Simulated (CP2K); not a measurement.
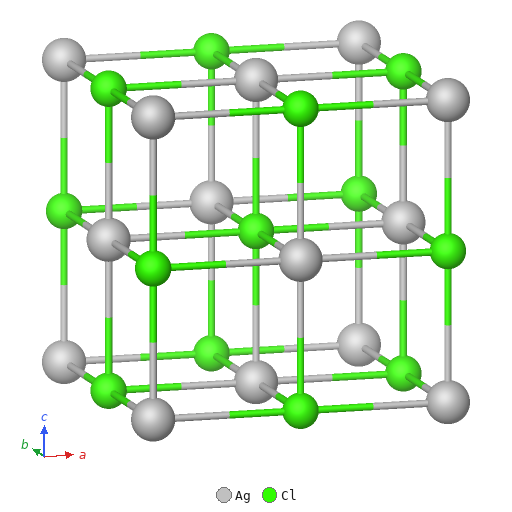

System: AgCl, space group Fm-3m (No. 225). The picture shows the conventional cell.

Starting cell:
```
Ag Cl
1.0
     3.86787    0.00000    0.00000
     1.93394    3.34968    0.00000
     1.93394    1.11656    3.15811
Ag Cl
1 1
Direct
  0.00000 0.00000 0.00000
  0.50000 0.50000 0.50000
```

Computed with CP2K 2026.2: DFT in Gaussian orbitals with a plane-wave density, no spin polarisation; energies at scaled volumes of the given cell, shape and fractions fixed, counted from the fit's minimum, third-order Birch-Murnaghan fit. Level: LDA.

- k mesh: 8×8×8
- occupations: Fermi–Dirac
- smearing width: 0.0259 eV
- potentials: GTH PADE with UZH TZVP basis
- density cutoff: 6123 eV
- program settings: ngrids 5, basis sets Ag TZVP-MOLOPT-PBE-GTH-q11, basis sets Cl TZVP-MOLOPT-PBE-GTH-q7, cutoff ry 450 Ry, rel cutoff ry 60 Ry

What does the calculation give for the energy and pressure against volume? The volume takes the values 19.23, 19.64, 20.05, 20.46, 20.87, 21.28, 21.69 Å³/atom.

A third-order Birch–Murnaghan fit gives V0 = 19.23 Å³/atom, B0 = 70.3 GPa and B′ = 5.1. The energy rises from 0.00 meV/atom at volume 19.23 Å³/atom to 53.64 meV/atom at 21.69 Å³/atom. The pressure falls from 0.01 GPa at volume 19.23 Å³/atom to −6.20 GPa at 21.69 Å³/atom.

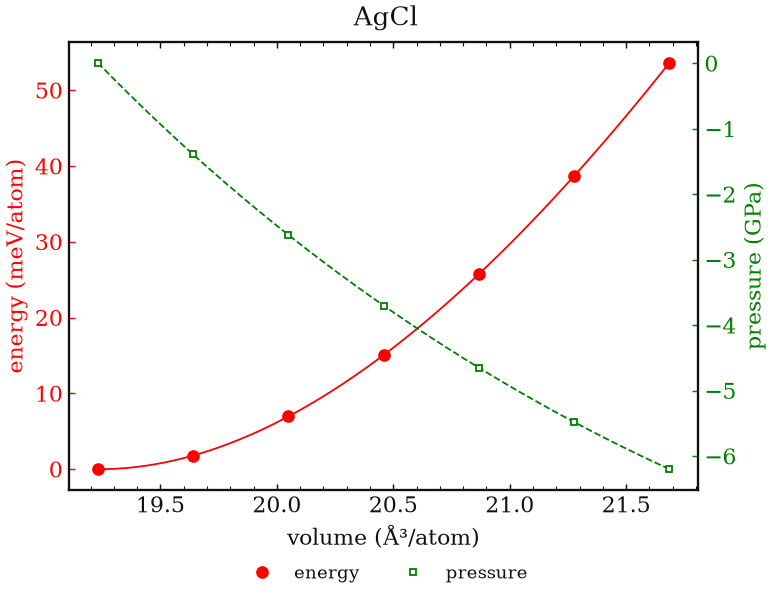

Caveats: the fit and the printed pressures may not fully agree, or the minimum may lie near the end of the range.

Time and hardware: the LDA equation of state behind this (2 atoms in its input) needed 5.3 min on one thread of Arm Neoverse V1. The host was shared with other jobs.
